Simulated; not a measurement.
Read the following structure.

```cif
data_structure
_symmetry_space_group_name_H-M 'P m -3 m'
_symmetry_Int_Tables_number 221
_cell_length_a 4.5403
_cell_length_b 4.5403
_cell_length_c 4.5403
_cell_angle_alpha 90.000
_cell_angle_beta 90.000
_cell_angle_gamma 90.000
_cell_volume 93.59
loop_
_atom_site_label
_atom_site_type_symbol
_atom_site_symmetry_multiplicity
_atom_site_Wyckoff_symbol
_atom_site_fract_x
_atom_site_fract_y
_atom_site_fract_z
_atom_site_occupancy
Rb1 Rb 1 a 0.00000 0.00000 0.00000 1
Ca1 Ca 1 b 0.50000 0.50000 0.50000 1
H1 H 3 c 0.00000 0.50000 0.50000 1
```

### What crystal do these data define?

The solid is RbCaH$_{3}$. The lattice is primitive cubic and the space group Pm-3m (No. 221). It belongs to the family called cubic perovskite. Counting shared atoms by their share gives 1 Rb, 1 Ca, 3 H, or 5 atoms. The polyhedra are CaH6 octahedra; they share corners. About every Rb there are twelve H in a cuboctahedral arrangement at 3.21 Å. The Ca atoms are each bonded to six H in an octahedral arrangement at 2.27 Å. The coordination shell of H holds four Rb and two Ca in a distorted octahedral arrangement (3.21 Å to Rb, 2.27 Å to Ca). The bonds build a three-dimensional framework.

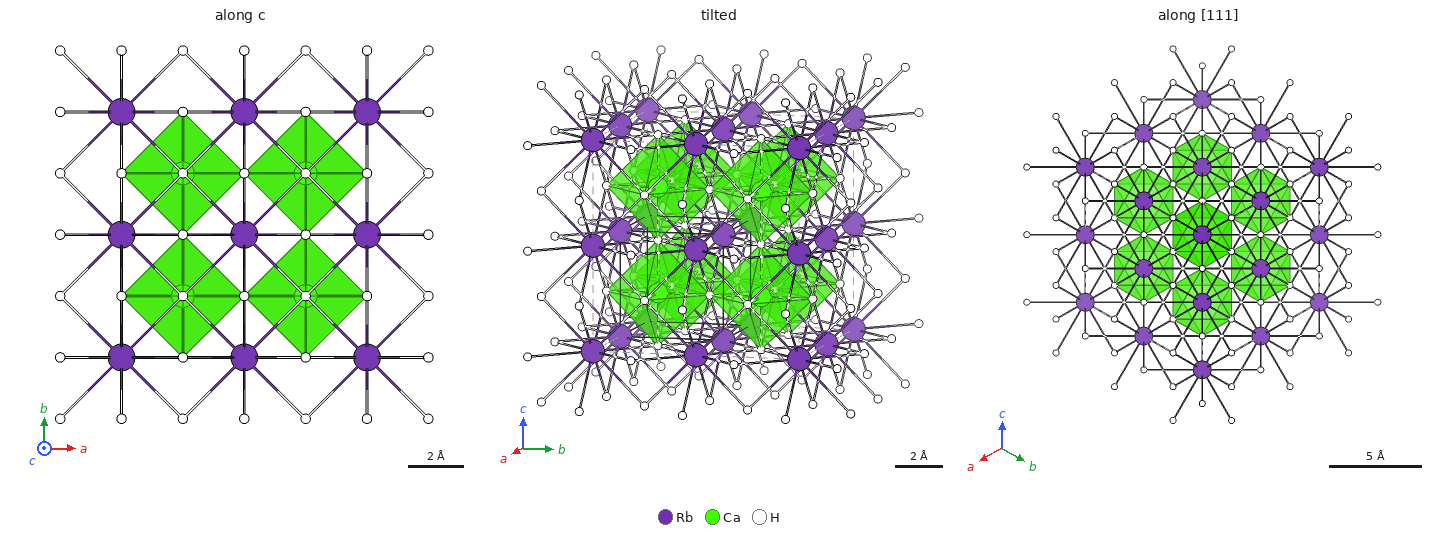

We look at a polyhedral model of the crystal along the c axis, slightly off an axis and along [111]. The conventional unit cell (solid box) is repeated to 2×2×2 cells. Some atoms of the next cells are drawn as well.

The initial geometry was a structure as deposited in the Crystallography Open Database. Earlier steps of the study may have refined or changed the cell and positions. It went into a calculation with the program.

Timing: the run behind this (5 atoms in its input, 2 SCF iterations) needed 36 s on one thread (processor not recorded). The command was `dft run input.yaml --threads 1 --pin off --max-ram 2560MiB --backend cpu --events-out ev --progress --plain --runs-dir out`. The program was a development build.
